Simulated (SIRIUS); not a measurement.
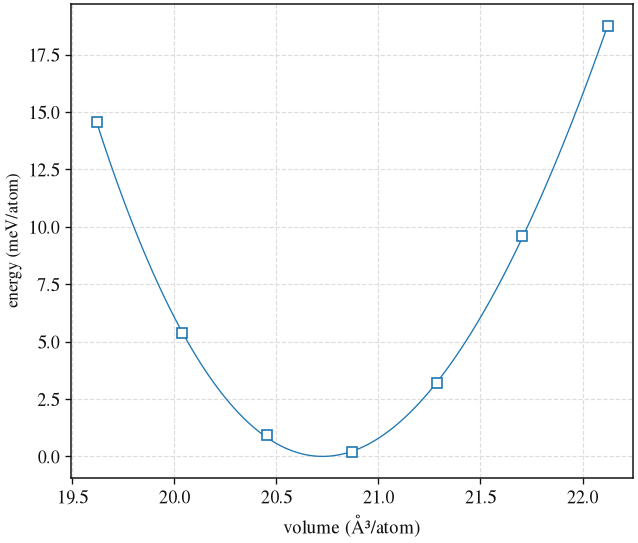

Plotted: energy against volume.

Calculation (SIRIUS 7.12.0): all-electron LAPW DFT, no spin polarisation; energies at scaled volumes of the given cell, shape and fractions fixed, counted from the fit's minimum, third-order Birch-Murnaghan fit. Level: PBE.

For which of these solids was it computed?
A. Al, Fm-3m (No. 225)
B. NaF, Fm-3m (No. 225)
C. CdS, Fm-3m (No. 225)

C, CdS: energy from 0.20 meV/atom to 18.76 meV/atom, V0 20.73 Å³/atom, B0 71.6 GPa. The others give: NaF, energy from 0.60 meV/atom to 20.06 meV/atom, V0 12.97 Å³/atom, B0 46.6 GPa; Al, energy from 0.11 meV/atom to 15.76 meV/atom, V0 16.51 Å³/atom, B0 78.9 GPa.

Timing: 3 timed runs behind this (PBE equation of state) needed 85 s to 6.3 min of wall time each, on one thread of Arm Neoverse V1 or Arm Neoverse V2. The hosts were shared, so the times are rough.
